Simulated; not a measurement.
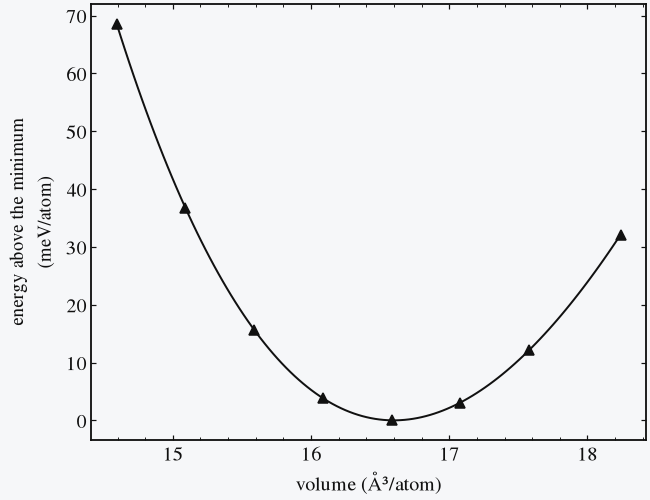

The plot gives the computed energy above the minimum against volume for Al, space group Im-3m (No. 229).

The given structure:
```
CELL_PARAMETERS angstrom
-1.60644 1.60644 1.60644
1.60644 -1.60644 1.60644
1.60644 1.60644 -1.60644
ATOMIC_POSITIONS crystal
Al 0.00000 0.00000 0.00000
```

Computed with an electronic-structure code: third-order Birch-Murnaghan fit to density functional energies at scaled volumes of the given relaxed cell, shape and atoms relaxed at each volume (as far as symmetry leaves them free); energies count from the fitted minimum; plane waves with PAW datasets, Γ-centred k mesh. Level: PBEsol, no spin polarisation.

```
       setting     value
   wave cutoff    420 eV
        k mesh  18×18×18
   occupations  Gaussian
smearing width    0.1 eV
```

From this curve and the settings, what does the calculation give for the pressure at the same points?

The pressure falls from 12.24 GPa at volume 14.593 Å³/atom to −5.73 GPa at 18.241 Å³/atom, and changes sign near 16.59 Å³/atom.

```csv
volume (Å³/atom),pressure (GPa)
14.593,12.24
15.090,8.42
15.588,5.19
16.085,2.43
16.583,0.04
17.080,-2.02
17.578,-3.79
18.241,-5.73
```

Wall times, where recorded: PBEsol cell relaxation, 2 s on 2 threads of Arm Neoverse V2; PBEsol single point (7 runs), 2.1 to 2.9 s each on one thread of Intel Xeon Platinum 8259CL (Skylake/Cascade Lake). Each time covers all that its run computed. The hosts were shared, so the times are rough. The program was a development build.
